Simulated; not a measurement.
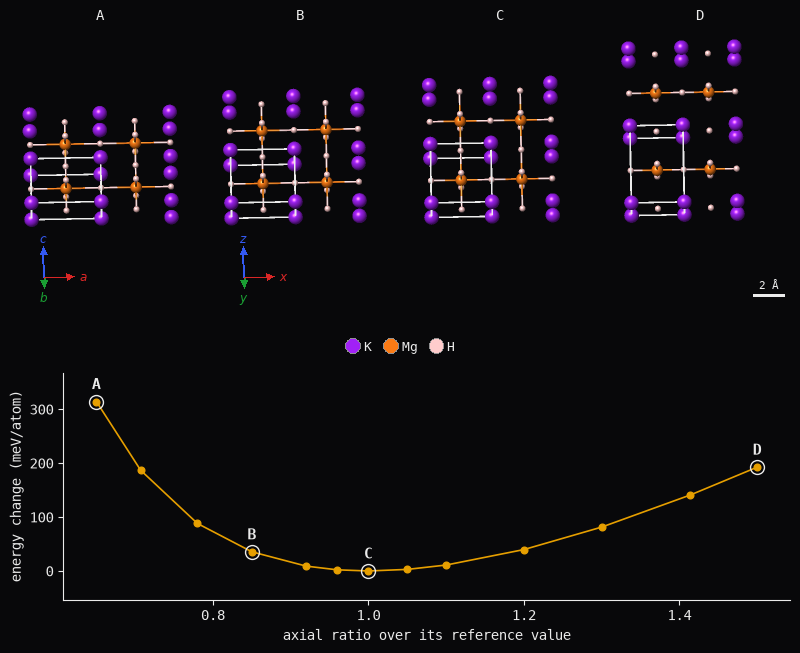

Energy scan for crystalline KMgH$_{3}$ (Pm-3m), in which the ratio of the cell's length along z to its lengths across, counted as 1 for the reference, is changed at fixed volume (a tetragonal or Bain path), with the atoms kept at their fractional coordinates. x, y and z are the Cartesian axes of the input. The lettered frames are marked on the plot. Style: ball-and-stick. Shown: the cell of the calculation, repeated 2 × 1 × 2 with one cell outlined, along the b axis, with a slight tilt.

Theory: DFT LDA, scalar-relativistic, plane waves, PAW. Settings: plane-wave cutoff 420 eV; k-point mesh 8 × 8 × 8; occupations gaussian; smearing width 0.05 eV; no spin polarisation. Energies (free energies at the smearing named) are counted from the cell as listed in its source, which wasn't relaxed.

Question: Describe the profile.

Answer: The lowest computed point lies at the relative ratio 1.00 (0 meV/atom). The end points stand at 314 meV/atom (0.65) and 193 meV/atom (1.50). The unrelaxed reference is under a pressure of −2.9 GPa. The distortion takes the space group from Pm-3m to P4/mmm. At the relative ratio 1.50 the cell of the drawing goes a 4.025 → 3.516 Å, b 4.025 → 3.516 Å, c 4.025 → 5.274 Å.

Run times: 13 of the runs behind this (LDA single point; inputs of 5 atoms) took 1.7 to 4.7 s of wall time each (median 3.2 s), on one thread of Arm Neoverse V2. Launch command: `dft run input.yaml --threads 1 --pin off --max-ram 2560MiB --backend cpu --events-out ev --progress --plain --runs-dir out`. The hosts were shared with other jobs. The program was a development build.
